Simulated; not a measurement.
```cif
data_structure
_symmetry_space_group_name_H-M 'P 1'
_symmetry_Int_Tables_number 1
_cell_length_a 7.5365
_cell_length_b 7.5365
_cell_length_c 8.3432
_cell_angle_alpha 90.000
_cell_angle_beta 90.000
_cell_angle_gamma 120.000
_cell_volume 410.40
loop_
_atom_site_label
_atom_site_type_symbol
_atom_site_fract_x
_atom_site_fract_y
_atom_site_fract_z
_atom_site_occupancy
B1 B 0.49375 0.67455 0.74736 1
B2 B 0.16109 0.67439 0.74750 1
B3 B 0.82625 0.67235 0.75004 1
B4 B 0.49441 0.34111 0.74632 1
B5 B 0.16102 0.34187 0.74736 1
B6 B 0.82702 0.34097 0.74710 1
B7 B 0.49452 0.00848 0.74708 1
B8 B 0.16317 0.00932 0.75000 1
B9 B 0.82638 0.00912 0.75144 1
B10 B 0.50775 0.32957 0.25561 1
B11 B 0.17514 0.33083 0.24805 1
B12 B 0.84131 0.32957 0.25581 1
B13 B 0.50767 0.99587 0.25580 1
B14 B 0.17685 0.99719 0.25372 1
B15 B 0.83998 0.99734 0.25414 1
B16 B 0.50640 0.66204 0.24809 1
B17 B 0.17512 0.66203 0.24816 1
B18 B 0.84005 0.66053 0.25375 1
N1 N 0.39668 0.44056 0.24982 1
N2 N 0.06337 0.44054 0.25003 1
N3 N 0.72986 0.44027 0.25741 1
N4 N 0.39701 0.10737 0.25733 1
N5 N 0.06289 0.10639 0.24407 1
N6 N 0.72986 0.10739 0.25785 1
N7 N 0.39667 0.77381 0.24999 1
N8 N 0.06295 0.77426 0.24440 1
N9 N 0.73088 0.77438 0.24413 1
N10 N 0.60531 0.56358 0.74744 1
N11 N 0.27195 0.56359 0.74674 1
N12 N 0.93857 0.56357 0.74829 1
N13 N 0.60528 0.23023 0.74659 1
N14 N 0.27195 0.23025 0.74747 1
N15 N 0.93859 0.23016 0.74854 1
N16 N 0.60533 0.89692 0.74851 1
N17 N 0.27194 0.89694 0.74828 1
N18 N 0.93870 0.89681 0.76526 1
Li1 Li 0.94974 0.88694 0.01989 1
```

Level of theory: DFT PBE, scalar-relativistic, plane waves, PAW.

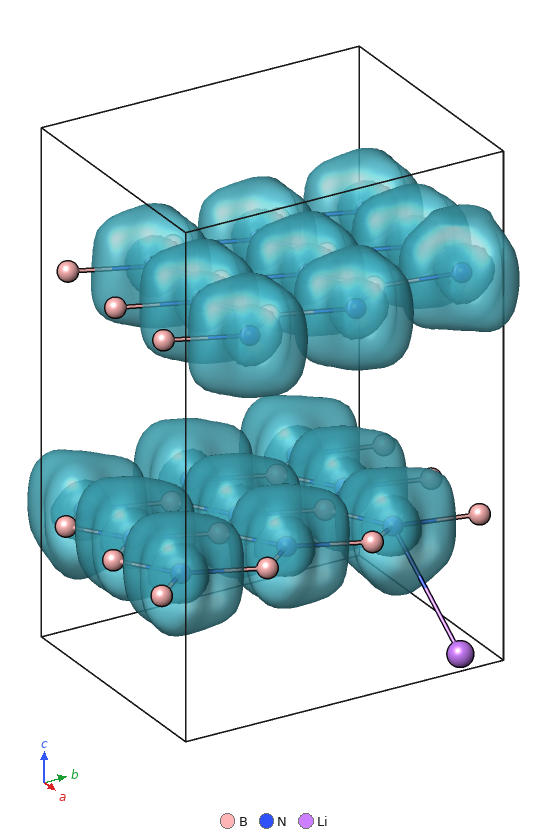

LiB18N18 (cell charge +1, with a compensating background) (cell with a defect). Isosurface of the electron localisation function at 0.7 (cyan), seen slightly off an axis. Core shells and regions of very low density are left out. Sticks mark near contacts.

Identify the bonds, lone pairs and shells in this picture.

At this value the surface marks out 18 regions on N in which the atom's valence shell and bonds are merged, counted in one cell of 37 atoms. Regions shared between cells count once.

Values along some short contacts:
B–N (1.44 Å): the ELF peaks at about 0.95 between the atoms; a shared but strongly polarised pair. Li–N (2.13 Å): the ELF peaks at about 0.85 in the valence shell of N, 0.9 Å from its nucleus, and falls to about 0 next to Li: a closed-shell, largely ionic contact.

Metal or insulator at this level of theory?

It is gapped, with a Kohn–Sham gap of 4.1 eV at the computed k-points (the band edges may lie off the mesh, which would make the gap smaller).

The PBE relaxation behind this (37 atoms in its input) took 47 s of wall time on 4 threads of Arm Neoverse V2, with a peak memory of 1.4 GiB. The command was `dft run input.yaml --threads 4 --pin off --max-ram 10240MiB --backend cpu --events-out ev --progress --plain --runs-dir out`. The host was shared, so the time is rough. The program was a development build.
